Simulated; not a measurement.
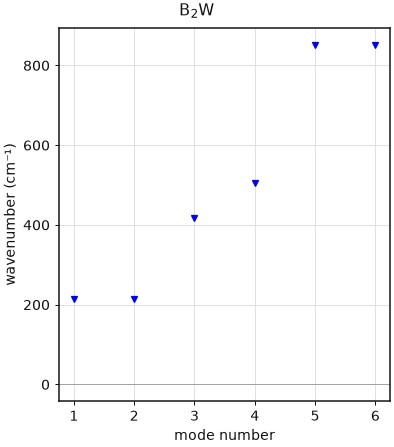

The picture above shows the zone-centre optical phonon frequencies (the three acoustic modes are left out) for B₂W, space group P6/mmm (No. 191).

The given structure:
```xyz
3
Lattice="3.0032 0.0000 0.0000 -1.5016 2.6009 0.0000 0.0000 0.0000 3.3399" Properties=species:S:1:pos:R:3 pbc="T T T"
B     0.0000    1.7339    1.6699
B     1.5016    0.8670    1.6699
W     0.0000    0.0000    0.0000
```

Computed with an electronic-structure code: harmonic phonon frequencies at the zone centre with atoms at rest in the given cell, without the long-range term of polar modes, the three translations left out, imaginary frequencies are negative; plane waves with PAW datasets, Γ-centred k mesh. Level: LDA, no spin polarisation.

- wave cutoff: 420 eV
- k mesh: 18×18×12
- occupations: Fermi–Dirac
- smearing width: 0.15 eV
- volume relative to the relaxed cell: 1.02
- phonon method: linear response

Are there unstable modes?

No frequency is imaginary, so the structure is stable to these displacements (zone-boundary modes weren't tested here).

Where does the highest mode lie?

The highest mode lies at 852.0 cm⁻¹.

Keep in mind: metal sensitive to the k mesh.

The computed values:

```json
{"frequency (cm⁻¹)": "214.7"}
{"frequency (cm⁻¹)": "214.7"}
{"frequency (cm⁻¹)": "418.5"}
{"frequency (cm⁻¹)": "506.3"}
{"frequency (cm⁻¹)": "852.0"}
{"frequency (cm⁻¹)": "852.0"}
```

Timing: the LDA phonon run behind this took 46 s on one thread of Intel Xeon 6975P-C (Granite Rapids), with a peak memory of 1 GiB. The command was `dft run input.yaml --threads 1 --pin off --max-ram 3072MiB --backend cpu --events-out ev --progress --plain --runs-dir out`. The host was shared, so the time is rough. The program was a development build.
